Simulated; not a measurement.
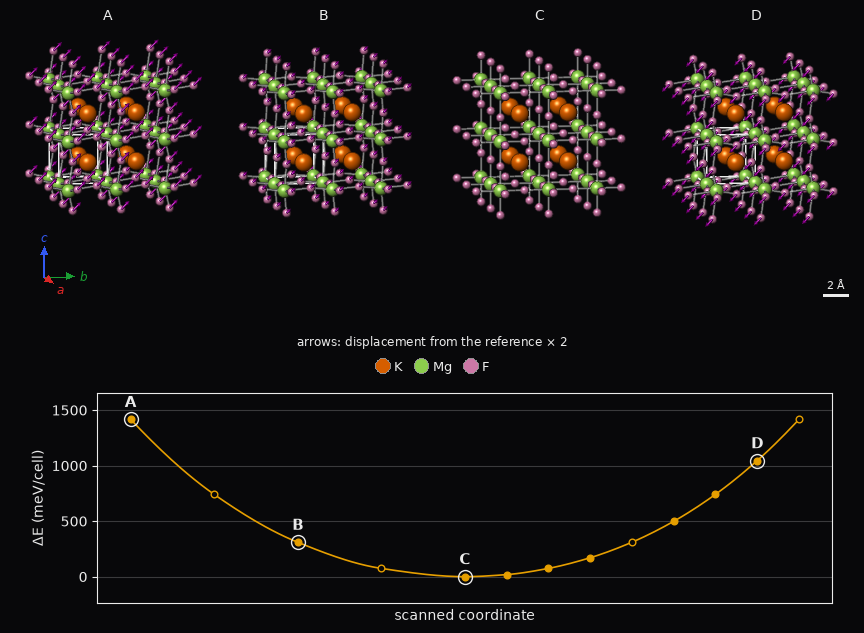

Frames of a one-coordinate scan of crystalline KMgF₃ (Pm-3m). Hollow markers are points alike by symmetry, not computed again. Style: ball-and-stick. Shown: the cell of the calculation, repeated 2 × 2 × 2 with one cell outlined, slightly off an axis. Purple arrows: displacements from the reference.

Method: DFT PBE, scalar-relativistic, plane waves, PAW. Settings: plane-wave cutoff 420 eV; k-point mesh 6 × 6 × 6; occupations gaussian; smearing width 0.05 eV; no spin polarisation. Energies (free energies at the smearing named) are counted from the cell as listed in its source, which wasn't relaxed.

Which coordinate changes from frame to frame?

The whole F sublattice is shifted rigidly, towards the nearest copy of atom 1 (K) at 2.818 Å, all else fixed. In the frames the displacement is −0.50 Å (A), −0.25 Å (B), 0.00 Å (C), 0.4375 Å (D). The lowest computed point lies at the displacement 0.00 Å (0 meV/cell). A fit over the points gives a curvature at zero of about 9.5 eV/Å² per cell. The well is symmetric. At the highest point the shortest interatomic distance is 1.68 Å, against 1.99 Å in the reference. The distortion takes the space group from Pm-3m to Amm2.

Run times: 9 of the runs behind this (PBE single point; inputs of 5 atoms) needed 1.6 to 6.5 s of wall time each (median 6.3 s), on one thread of Arm Neoverse V2. Launch command: `dft run input.yaml --threads 1 --pin off --max-ram 2560MiB --backend cpu --events-out ev --progress --plain --runs-dir out`. The hosts were shared with other jobs. The program was a development build.
